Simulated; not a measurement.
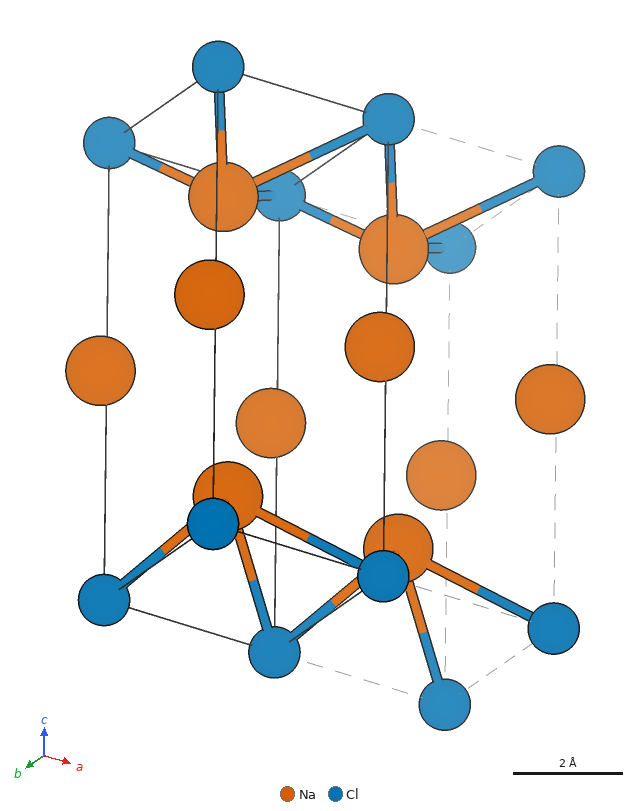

Structure drawing (ball-and-stick), viewed from a general direction. Solid lines give the unit cell, repeated here 2×1×1 times. A few atoms beyond the faces are included.

Na3Cl, a = 3.68 Å, b = 3.53 Å, c = 9.78 Å, α = 88.94°, β = 89.34°, γ = 93.33°.

The numbers come from DFT PBE, scalar-relativistic, plane waves, PAW, using wavefunction cutoff 420 eV, k-point mesh 10×10×4, Gaussian smearing of 0.1 eV, no spin polarisation.

### Predict the gap.

A metal: bands cross the Fermi level.

### What pressure does the cell stand under at this volume?

The computed pressure is 0.5 GPa (compressed: it would expand). The stress isn't hydrostatic: its largest component is 1.1 GPa in size.

The model was built from a structure listed in the Materials Project. The cell was then strained or its atoms displaced on purpose. It was run through an electronic-structure code as a DFT input.

Time and hardware: the PBE single point behind this (4 atoms in its input) took 23 s of wall time on one thread (processor not recorded). The command was `dft run input.yaml --threads 1 --pin off --max-ram 1331MiB --backend cpu --events-out ev --progress --plain --runs-dir out`. The program was a development build.
